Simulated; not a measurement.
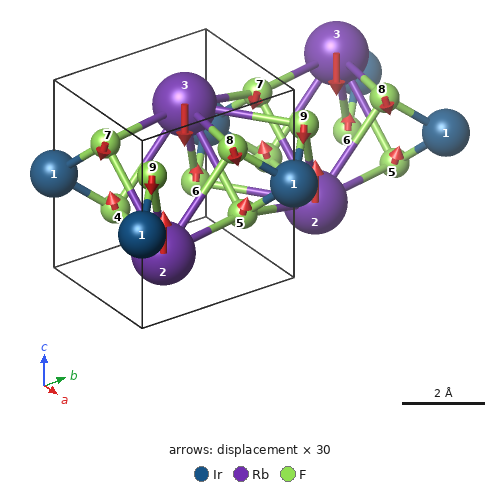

This is a relaxation of crystalline Rb$_{2}$IrF$_{6}$ (set up in P-3m1). The starting structure is drawn; red arrows show the displacements (the part carried along by the change of the cell is left out), 30 times their true length.

Style: ball-and-stick. Shown: the cell of the calculation, reduced to other axes, repeated 1 × 2 × 1 with one cell outlined, slightly off an axis. Lengths and directions refer to the drawn axes.

The start is a measured structure.

The calculation used DFT, PAW plane waves, PBE. (plane-wave cutoff 420 eV; k-point mesh 5 × 5 × 6; occupations fermi dirac; smearing width 0.1 eV; no spin polarisation; cell and atoms relaxed; force threshold 0.03 eV/Å; at most 40 steps)

Q: What did the optimiser do to the structure, and how much energy did it gain?

A: The energy falls by 28.3 meV per atom in 6 accepted moves (9 points after the start). The largest force component goes from 0.95 to 0.0046 eV/Å. Pressure: 7.00 GPa at the start and 0.00 GPa at the end. At 3 points the geometry stayed and the basis and grid were re-selected for the new cell (energy shift of 5.5 meV per atom at most each time). The largest moves relative to the cell, 0.036 Å, are those of Rb2 and Rb3. Rb3 goes along −c. Largest moves by element: Rb 0.036 Å, F 0.016 Å. Ir stays in place. The drawn cell changes as follows: a = b 5.925 → 6.095 Å (+2.9 %), c 4.757 → 4.957 Å (+4.2 %); the volume changes by +10.3 %. Some distances before and after: Rb2–F7 2.928 → 3.080 Å, Rb2–F4 2.987 → 3.070 Å, Rb2–F7 (another image) 3.056 → 3.131 Å, Ir1–F4 1.917 → 1.967 Å. The space group stays P-3m1 (No. 164).

Limits of the set-up: an odd number of electrons was run without spin polarisation, which fails if the electron would localise.

Time and hardware: the run behind this (9 atoms in its input) took 67 s (wall time) on 2 threads (processor not recorded). The command was `dft run input.yaml --threads 2 --pin off --max-ram 2560MiB --backend cpu --events-out ev --progress --plain --runs-dir out`. The program was a development build.
